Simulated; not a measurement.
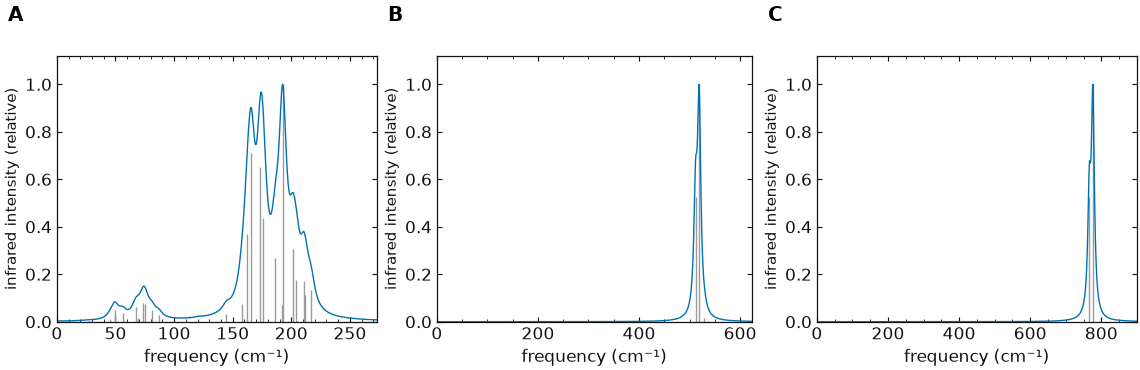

Each panel shows the infrared spectrum of the zone-centre phonons for one of these solids: GaN, P6_3mc (No. 186), 11.8 Å³/atom; SiC, P6_3mc (No. 186), 10.5 Å³/atom; ZnBr₂, P2_1 (No. 4), 33.5 Å³/atom.

Calculation: infrared-active and silent optical phonons at the zone centre of an insulator with atoms at rest in the given cell, intensity summed over the level, zero macroscopic field, imaginary frequencies are negative; PAW. Level: PBE, no spin polarisation.

> Which panel belongs to which solid?

A is ZnBr₂ (strongest line at 192.7, highest clear line at 216.8 cm⁻¹); B is GaN (strongest line at 518.9, highest clear line at 518.9 cm⁻¹); C is SiC (strongest line at 776.2, highest clear line at 776.2 cm⁻¹).

For GaN, limits of the calculation: response not fully shown to be converged on the k mesh.

Time and hardware: 3 timed runs behind this (PBE phonon) needed 4.1 to 9.9 min of wall time each, on 1 to 4 threads of AMD EPYC 9R45 (Zen 5) or Arm Neoverse V2. The hosts were shared with other jobs. The program was a development build.
